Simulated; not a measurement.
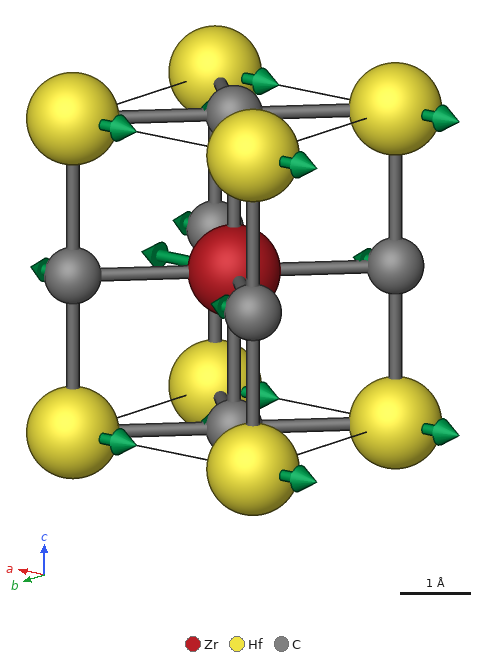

Lattice vibrations of a crystal of HfZrC$_{2}$, space group P4/mmm (No. 123), at the zone centre. The optical levels lie at 179 (×2), 227, 422 (×2), 424, 474 (×2), 552 cm⁻¹. One mode is drawn. Displacements are drawn as green arrows; their common scale and sign are arbitrary. Style: ball-and-stick. Shown: the cell of the calculation, from a free direction.

Theory: DFT PBE, scalar-relativistic, plane waves, PAW. (plane-wave cutoff 420 eV; k-point mesh 12 × 12 × 10; occupations fermi dirac; smearing width 0.15 eV; no spin polarisation)

The frequencies depend somewhat on the k-mesh and the smearing.

Which of these frequencies is the drawn mode's?

Answer. The level at 179 cm⁻¹. This is the E_u mode (doubly degenerate; one member of the set is drawn), the lowest optical level, infrared-active by symmetry. The Zr and C (1b) and C (1c) sublattices move against the Hf sublattice, along a; the kinetic energy is shared as Zr 61 %, Hf 37 %, C 2 %. In this calculation the crystal has no gap, so free carriers would screen its infrared response.

Run time: the PBE phonon run behind this took 34 min of wall time on 2 threads of Intel Xeon 6975P-C (Granite Rapids), with a peak memory of 3.4 GiB. Command: `dft run input.yaml --threads 2 --pin off --max-ram 6144MiB --backend cpu --events-out ev --progress --plain --runs-dir out`. The host was shared with other jobs. The program was a development build.
